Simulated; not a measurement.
Geometry relaxation of Ga$_{2}$AsP (part 1 of 3)

- system: Ga$_{2}$AsP (slab, 16 atoms in the cell)
- method: DFT PBEsol, scalar-relativistic, plane waves, PAW, no spin polarisation

The structure derives from a Materials Project entry. It belongs to a series of runs on one base structure; here: (1 0 1) slab, atoms relaxed.

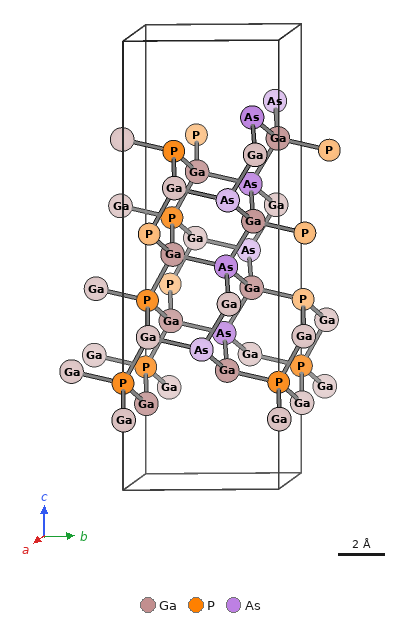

Figure 1. The starting structure (ball-and-stick view of the cell of the calculation, with the vacuum cut short, seen slightly off an axis; neighbours outside the cell are drawn fainter). An atom can appear more than once, as a periodic image.

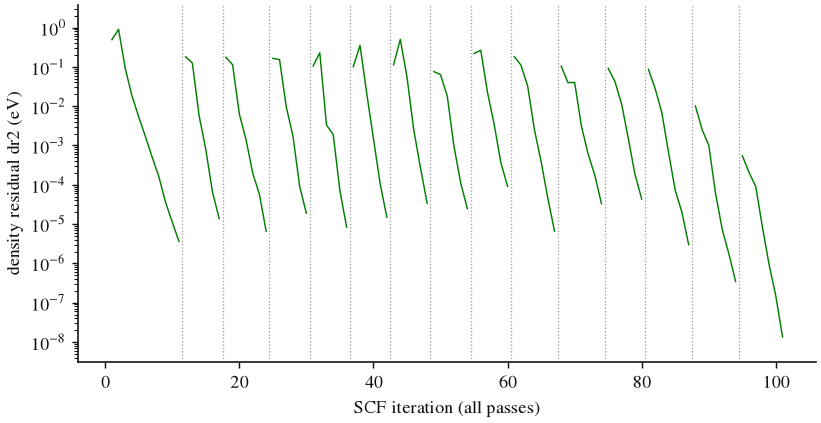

Figure 2. Convergence of the self-consistent field: density residual dr2 against the SCF iteration. The dotted lines part the SCF passes of the relaxation: geometry steps, rejected trials and re-solves on a re-selected basis. The 15 passes take 6 to 11 iterations each, 101 in all.

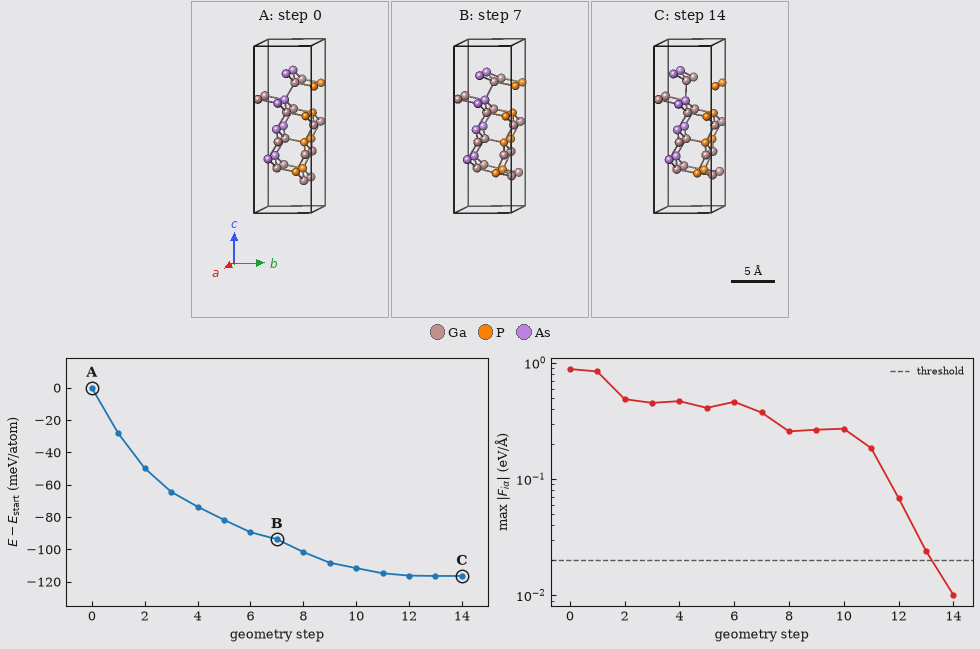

Figure 3. Frames of the relaxation (ball-and-stick view of the 2 × 1 repeat of the cell, with the vacuum cut short (origin shifted), seen slightly off an axis) above the curves, on which the letters mark them (the first geometry is step 0 here and step 1 in the log).

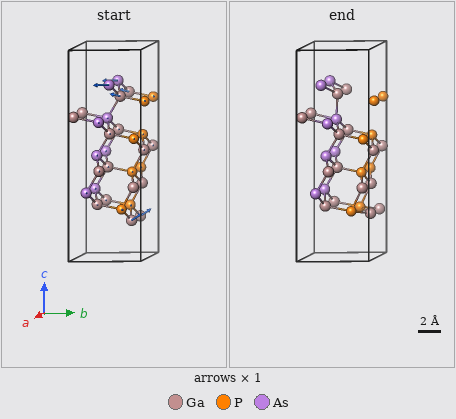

Figure 4. Before (left) and after (right) the relaxation, at one scale (ball-and-stick view of the 2 × 1 repeat of the cell, with the vacuum cut short (origin shifted), seen slightly off an axis). The blue arrows give the displacements, at true length. The atom that moves furthest is As16 (1.54 Å). Largest moves by element: As 1.54 Å, Ga 1.27 Å, P 0.24 Å. The cell stays as it was. Among the contacts that change: P14–As16 3.919 → 2.409 Å, P14–Ga15 2.356 → 3.559 Å, P2–Ga3 2.356 → 2.526 Å, Ga1–P2 2.386 → 2.455 Å. New bonds form: P14–As16 (3.92 → 2.41 Å). Bonds break: P14–Ga15 (2.36 → 3.56 Å). Among the angles that change: Ga13–As12–Ga15 110.7° → 81.0°, Ga1–P2–Ga5 110.6° → 83.6°, Ga1–P2–Ga3 108.3° → 126.8°. Over 14 geometry steps the energy falls by 116 meV per atom. The largest force component goes from 0.89 to 0.01 eV/Å. (Atoms are counted from 1 in the order of the input.)

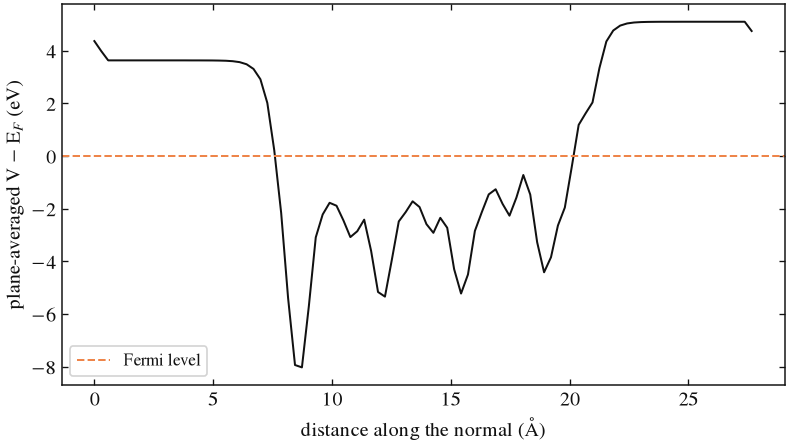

Figure 5. Plane average of the electrostatic potential energy of an electron across the cell, from the Fermi level. The vacuum level lies 5.10 eV above the Fermi level on the upper side and 3.63 eV on the lower.

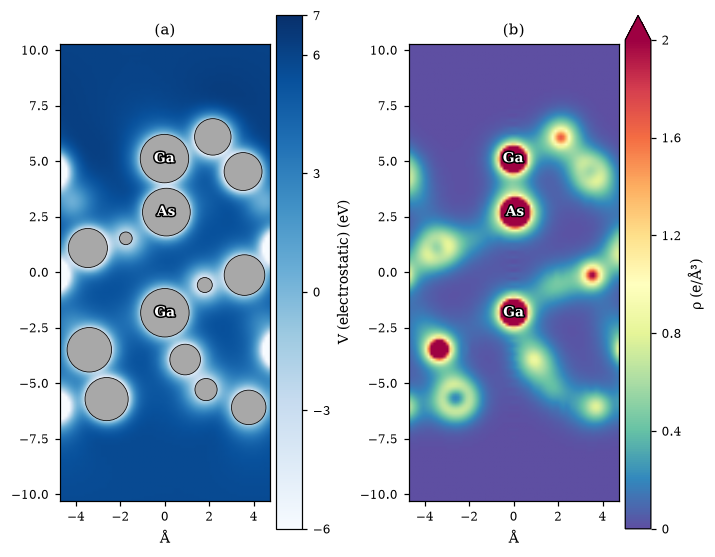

Figure 6. (a) electrostatic potential energy of an electron; (b) valence charge density (pseudo) on the (110) plane of the calculation cell, a cut from vacuum to vacuum. Grey discs, where drawn, cover atomic cores. Atoms in the plane: Ga and As. Ga–As (2.41 Å): ρ at the midpoint is about 0.52 e/Å³. Ga–As (2.41 Å): ρ is about 0.52 e/Å³ halfway. The density dies away to nearly zero in the vacuum. In a PAW calculation such maps are meaningful between the atoms, not at the nuclei.

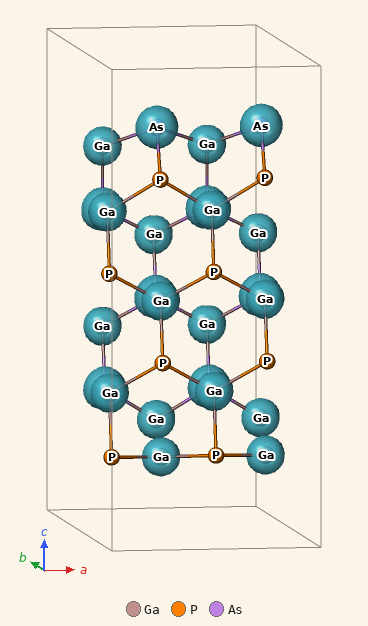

Figure 7. Isosurface of the valence electron density at 1 e/Å³ (cyan), seen slightly off an axis. Sticks mark near contacts. At this value the density breaks into separate islands; it holds about 60 % of the electrons treated as valence (semicore included). It is pinched off along the Ga–P (2.34 Å), Ga–As (2.39 Å), As–P (2.41 Å) and Ga–P (2.40 Å) contacts. On the grid the lowest density along these lines, outside the cores, is 0.55 e/Å³ (Ga–P, 2.34 Å), 0.52 e/Å³ (Ga–As, 2.39 Å), 0.56 e/Å³ (As–P, 2.41 Å) and 0.49 e/Å³ (Ga–P, 2.40 Å).

The input and output of the run follow.

## The input
```yaml
crystal:
  lattice:
    - [3.922159616, 0.0, 0.0]
    - [-1.961079808, 6.5078762738, 0.0]
    - [0.0, 0.0, 27.9537376651]
  atoms:
    - { symbol: Ga, position: [0.5417711572, 0.0835423144, 0.2683004359] }
    - { symbol: P, position: [9.01385e-05, 0.000180277, 0.3128601724] }
    - { symbol: Ga, position: [0.8218549758, 0.6437099515, 0.3275221443] }
    - { symbol: As, position: [0.2723494103, 0.5446988206, 0.3727255433] }
    - { symbol: Ga, position: [0.087173887, 0.174347774, 0.3879584428] }
    - { symbol: P, position: [0.5454928683, 0.0909857366, 0.4325181793] }
    - { symbol: Ga, position: [0.3672577056, 0.7345154111, 0.4471801513] }
    - { symbol: As, position: [0.8177521401, 0.6355042802, 0.4923835502] }
    - { symbol: Ga, position: [0.6325766168, 0.2651532336, 0.5076164498] }
    - { symbol: P, position: [0.0908955981, 0.1817911962, 0.5521761863] }
    - { symbol: Ga, position: [0.9126604354, 0.8253208707, 0.5668381582] }
    - { symbol: As, position: [0.3631548699, 0.7263097398, 0.6120415572] }
    - { symbol: Ga, position: [0.1779793466, 0.3559586932, 0.6272744567] }
    - { symbol: P, position: [0.6362983279, 0.2725966558, 0.6718341932] }
    - { symbol: Ga, position: [0.4580631652, 0.9161263303, 0.6864961651] }
    - { symbol: As, position: [0.9085575997, 0.8171151994, 0.7316995641] }
basis:
  ecutwfc: 420
kpoints:
  mp_grid: { grid: [7, 4, 1] }
hamiltonian:
  xc: pbesol
scf:
  occupations: { method: gaussian, width: 0.05 }
output:
  forces: true
  eigenvalues: true
  write_density: true
  write_potential: true
  elf: true
  volumetric_format: npy
relax:
  adjacent_minimum: "off"
  f_tol: 0.02
  max_steps: 60
efield:
  axis: 3
  dipole_correction: true
  ramp_width: 0.04
```

Command:
```bash
dft run input.yaml --threads 2 --pin off --max-ram 5120MiB --backend cpu --events-out ev --progress --plain --runs-dir out
```

## The program's output
```
Warning: crystal.symmetry: narrowed to the stabiliser of the k-point mesh — unitary ops 2 → 1; excluded 1 operation that carries a point of the 7×4×1 mesh (shift [0, 0, 0]) off the mesh (the run samples exactly the mesh kpoints.mp_grid names, as under crystal.symmetry.detect: false, and its converged state has the mesh's symmetry, not the crystal's; ε∞, the Born charges and the force constants of a linear response (`dielectric:` by the response, `phonons.method: dfpt`) are averaged over those of the crystal's operations that the state keeps within a tolerance, where `mesh_tensors`, `unaveraged_element` or `gamma_mean_max_change_ev_ang2` stands beside them; a row that `dielectric.field_direction` solves alone is averaged likewise, with nothing beside; a Γ-centred mesh of equal divisions is mapped onto itself by every operation and keeps the whole group, as does a half-shifted one under kpoints.further_shifts: images)
Engine: dft, aarch64-unknown-linux-gnu
Pseudopotentials: kind: paw
Pseudopotential: Ga, paw, valence charge 13, recommended cutoff 420 eV (normal), Ga.paw
Pseudopotential: P, paw, valence charge 5, recommended cutoff 420 eV (normal), P.paw
Pseudopotential: As, paw, valence charge 15, recommended cutoff 420 eV (normal), As.paw
Functional definition: PBEsol
  exchange = pbesol_x
  correlation = pbesol_c
Crystal: 16 atoms, lattice volume = 713.517 Å³
Basis set: ecut = 420 eV, 14023 PW (Γ), exchange–correlation on 54×96×384 points (8 copies of the dense FFT grid, shifted against one another)
Bands: 111, of which v1, the nominal top of the filled ones, is band 92 counted from 1 (91 counted from 0)
Symmetry: 1 space group operations
k-points: 15 of 28 (time reversal used)
Non-local potential: Ga, projectors of the file, l = 0: 2, l = 1: 2, l = 2: 3, l = 3: 1
Non-local potential: P, projectors of the file, l = 0: 2, l = 1: 2, l = 2: 2
Non-local potential: As, projectors of the file, l = 0: 2, l = 1: 2, l = 2: 3, l = 3: 1
PAW form: soft (Blöchl's): semilocal exchange-correlation on the pseudo side does not see the compensation charge
PAW frozen core: Ga, regenerated for the run's functional, and the local potential with it (the file was generated under x = pbe(κ = 0.804, μ = 0.2195149727645171), c = pbe(β = 0.06672455060314922))
PAW frozen core: P, regenerated for the run's functional, and the local potential with it (the file was generated under x = pbe(κ = 0.804, μ = 0.2195149727645171), c = pbe(β = 0.06672455060314922))
PAW frozen core: As, regenerated for the run's functional, and the local potential with it (the file was generated under x = pbe(κ = 0.804, μ = 0.2195149727645171), c = pbe(β = 0.06672455060314922))
PAW one-centre angular grid: Ga, 590 points (default); XC on 64 Gauss nodes
PAW one-centre angular grid: P, 110 points (default); XC on 64 Gauss nodes
PAW one-centre angular grid: As, 590 points (default); XC on 64 Gauss nodes
Initial density: superposition of atomic densities (neutral atoms: chi_scale 0, normalization atom), corrected by the library's trained network
Initial wavefunctions: pseudopotential atomic-orbital guess
Functional: x = pbesol(κ = 0.804, μ = 0.12345679012345678), c = pbesol(β = 0.046)
```

Run time: the PBEsol relaxation behind this (16 atoms in its input) took 24 min on 2 threads of Arm Neoverse V2, with a peak memory of 1.8 GiB. The host was shared with other jobs. The program was a development build.
